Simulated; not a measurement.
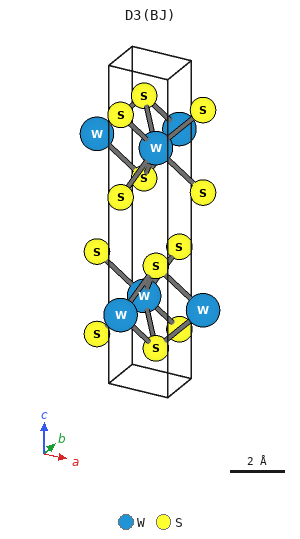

Crystalline WS$_{2}$ (set up in P6_3/mmc), relaxed (cell and atoms) with several dispersion corrections. The picture shows the result with D3(BJ). The picture is a ball-and-stick view of the cell of the calculation, seen slightly off an axis.

Computed with an electronic-structure code: PBE, built-in PAW. Settings: plane-wave cutoff 420 eV; k-point mesh 10 × 10 × 3; occupations fermi-dirac; smearing width 0.05 eV; no spin polarisation; cell and atoms relaxed; force threshold 0.01 eV/Å.

```json
{"dispersion correction": "D3(BJ)", "volume (Å³/atom)": "17.434", "a (Å)": "3.154", "c (Å)": "12.143"}
{"dispersion correction": "none", "volume (Å³/atom)": "21.788", "a (Å)": "3.188", "c (Å)": "14.855"}
{"dispersion correction": "D3(BJ)-ATM", "volume (Å³/atom)": "?", "a (Å)": "?", "c (Å)": "?"}
{"dispersion correction": "D4", "volume (Å³/atom)": "17.533", "a (Å)": "3.156", "c (Å)": "12.198"}
```

### One row is withheld. What does the calculation give there?

With D3(BJ)-ATM the volume falls between D4 (17.533) and none (21.788). The calculation gives 17.639 Å³/atom (a = 3.159 Å, c = 12.249 Å). In order of volume: D3(BJ) < D4 < D3(BJ)-ATM < none; the spread is 25.0 %.

Whether another phase lies lower wasn't checked.

Limits of the set-up: without a dispersion correction the spacing of layers or molecules that only dispersion holds together is unreliable.

Run times: 4 timed runs behind this (inputs of 6 atoms) needed 31 to 80 s of wall time each, on 2 threads of Arm Neoverse N1. Of these: PBE+D3(BJ) cell relaxation, 31 s; PBE+D4 cell relaxation, 32 s; PBE cell relaxation, 80 s. The times give a sense of scale, and aren't a controlled comparison. The hosts were shared, and the program was a development build.
